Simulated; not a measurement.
Given this structure:

```cif
data_structure
_symmetry_space_group_name_H-M 'P 4 m m'
_symmetry_Int_Tables_number 99
_cell_length_a 5.7103
_cell_length_b 5.7103
_cell_length_c 24.8379
_cell_angle_alpha 90.000
_cell_angle_beta 90.000
_cell_angle_gamma 90.000
_cell_volume 809.90
loop_
_atom_site_label
_atom_site_type_symbol
_atom_site_symmetry_multiplicity
_atom_site_Wyckoff_symbol
_atom_site_fract_x
_atom_site_fract_y
_atom_site_fract_z
_atom_site_occupancy
Ti1 Ti 2 c 0.50000 0.00000 0.31881 1
Ti2 Ti 1 b 0.50000 0.50000 0.31881 1
Ti3 Ti 1 a 0.00000 0.00000 0.31881 1
Ti4 Ti 4 d 0.75006 0.24994 0.40009 1
Ti5 Ti 2 c 0.00000 0.50000 0.48306 1
Ti6 Ti 1 a 0.00000 0.00000 0.48296 1
Ti7 Ti 1 b 0.50000 0.50000 0.48323 1
Ti8 Ti 4 d 0.24875 0.75125 0.56377 1
P1 P 1 b 0.50000 0.50000 0.62347 1
H1 H 2 c 0.50000 0.00000 0.56363 1
H2 H 1 b 0.50000 0.50000 0.68119 1
```

**What crystal do these data define?**

The material is Ti16PH3. There are 20 atoms in the cell: 16 Ti, 1 P, 3 H.

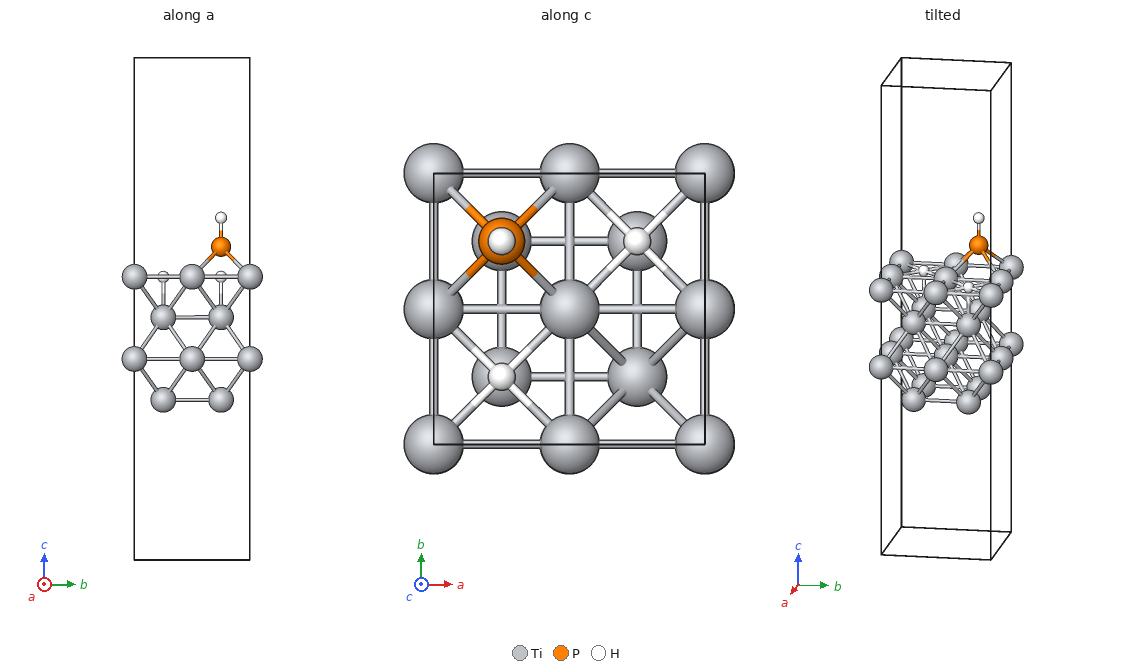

The crystal in a ball-and-stick representation, seen along the a axis, along the c axis and slightly off an axis. The wireframe shows the simulation cell.

Provenance: a structure based on an entry of the Crystallography Open Database, from which, or from its relaxed cell, a slab was cut and an adsorbate added. The atoms were relaxed in a fixed cell with DFT PBE+D3(BJ), scalar-relativistic, plane waves, PAW, but for eight held in place.

The PBE+D3(BJ) relaxation behind this (20 atoms in its input) took 24 min of wall time on 4 threads of Arm Neoverse V1, with a peak memory of 2.5 GiB. The command was `dft run input.yaml --threads 4 --pin off --max-ram 10240MiB --backend cpu --events-out ev --progress --plain --runs-dir out`. The host was shared with other jobs. The program was a development build.
